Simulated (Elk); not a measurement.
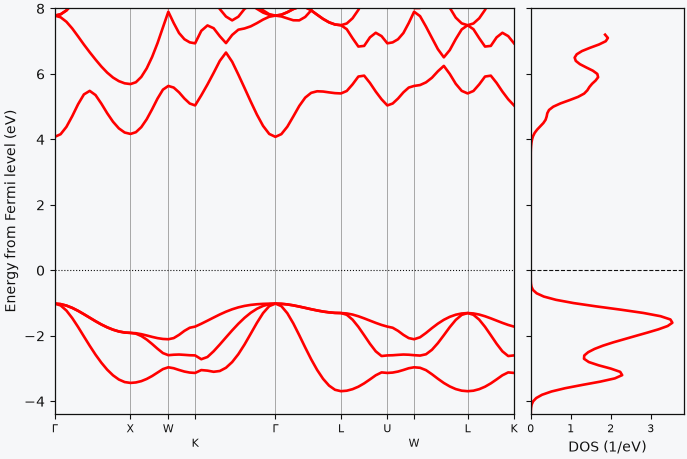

Describe the figure.

Band structure and density of states of zincblende MgS, space group F-43m (No. 216), 2 atoms in the primitive cell (cubic a = 5.666 Å). Method: TB-mBJ, all-electron APW+lo, no spin polarisation, no spin-orbit coupling, 8×8×8 k mesh, Fermi-Dirac smearing of 0.05 eV (Elk). Energies are counted from the Fermi level. The path runs straight from each named point to the next. The DOS curve is built from the levels of the k mesh with Gaussians 0.55 eV wide, which also blur the band edges; ripples of that width can come from the mesh.

The material is gapped. The gap along this path is 5.09 eV and direct: both edges lie at Γ. At X the lowest conduction band lies only 0.09 eV higher. Three bands meet at the valence-band top at Γ: it is triply degenerate (spin aside). The top valence band spans 1.1 eV and the lowest conduction band 2.6 eV. The direct gaps are 6.71 eV at L, 6.76 eV at U and 7.74 eV at W.

This is a model potential without an energy functional, so only levels have meaning. The usual form of MgS is rocksalt.

The TB-mBJ band structure behind this (2 atoms in its input) took 2.1 min (wall time) on 2 threads of Arm Neoverse N1. Command: `OMP_NUM_THREADS=2 elk`. The host was shared with other jobs, which can slow a run.
